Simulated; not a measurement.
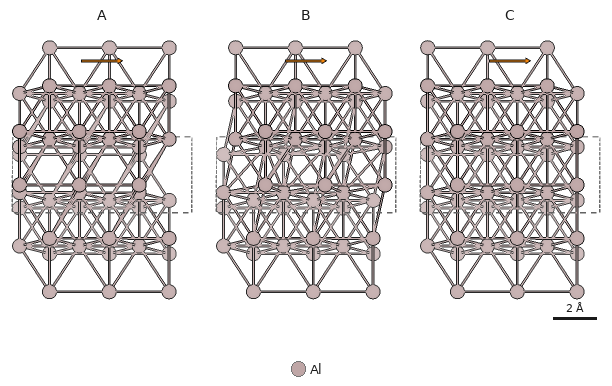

Energy scan for solid Al (Fm-3m), in which the crystal above a cut along the (0 1 1) plane of the conventional cell (between a plane of Al below and one of Al above, 1.41 Å apart) is slid rigidly by fractions of an in-plane lattice vector 2.82 Å long (a generalised stacking fault). One cut stands in each cell, which starts 11.3 Å high; nothing is relaxed, and the dashed outline marks the cut, the arrow on top the direction of slip. Style: ball-and-stick. Shown: the layers on both sides of the cut, obliquely from above.

All numbers below come from an electronic-structure code, DFT PBE+D3(BJ), scalar-relativistic, plane waves, PAW. (plane-wave cutoff 420 eV; k-point mesh 15 × 21 × 6; occupations gaussian; smearing width 0.15 eV; no spin polarisation). Energies (free energies at the smearing named) are counted from the relaxed crystal.

**Rank the frames from lowest to highest energy.**

Lowest first: C (the slip 0.00, 0 mJ/m²), B (the slip 0.20, 283 mJ/m²), A (the slip 0.50, 853 mJ/m²). Over the whole scan: the curve starts and ends at zero, since a full lattice vector restores the crystal. Its highest computed point is 853 mJ/m² at slip 0.50, which the unstable stacking-fault energy of this rigid path equals or slightly exceeds. No local minimum shows among the points, so there is no metastable fault on this line. The path is symmetric about half-way. Relaxation across the fault would lower the values.

Time and hardware: 6 of the runs behind this (PBE+D3(BJ) single point; inputs of 8 atoms) took 13 to 19 s of wall time each (median 17 s), on 2 threads of Intel Xeon 6975P-C (Granite Rapids). Launch command: `dft run input.yaml --threads 2 --pin off --max-ram 5120MiB --backend cpu --events-out ev --progress --plain --runs-dir out`. The hosts were shared with other jobs. The program was a development build.
